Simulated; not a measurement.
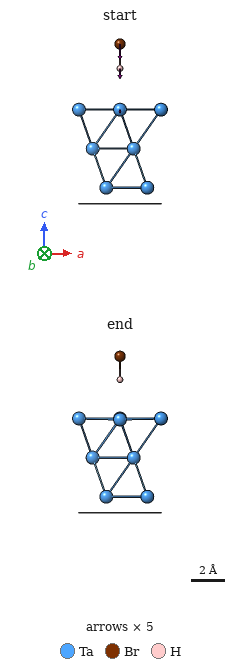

The structure of a slab of composition Ta$_{12}$HBr (cut from the Fm-3m phase) before (top) and after (bottom) a constrained relaxation, at one scale. The purple arrows give the displacements, 5 times their true length.

The picture is a ball-and-stick view of the cell of the calculation, outlined in the plane, without the vacuum, seen along the b axis.

Case: 1 HBr a cell, inverted, over a top Ta site. The slab is the (1 1 1) face of Ta with HBr on it. 4 atoms are held fixed.

Level of theory: DFT PBE+D3(BJ), scalar-relativistic, plane waves, PAW. (plane-wave cutoff 420 eV; k-point mesh 4 × 4 × 1; occupations gaussian; smearing width 0.1 eV; no spin polarisation; dipole correction; atoms relaxed in a fixed cell; force threshold 0.04 eV/Å; at most 100 steps)

Summarise the run.

After 2 accepted moves (3 points after the start) the energy has fallen by 50.7 meV per cell of the calculation. The largest force component goes from 1.2 to 0.036 eV/Å. 1 step only repeated the SCF at the same geometry. The Br atom moves most: 0.20 Å along the normal (−c). Largest moves by element: Br 0.20 Å, H 0.14 Å, Ta 0.05 Å. The cell doesn't change. Some distances before and after: Br–H 1.529 → 1.465 Å, Ta–Ta 2.976 → 2.942 Å, Ta–Ta 2.976 → 2.986 Å, Ta–Ta 2.957 → 2.967 Å. Cost: 24 s on 4 threads of Intel(R) Xeon(R) Platinum 8488C (Sapphire Rapids) (shared host), peak memory 1.5 GiB.

Limits of the set-up: the periodic images lie only 5.9 Å apart, so the values are limited by the cell's size.
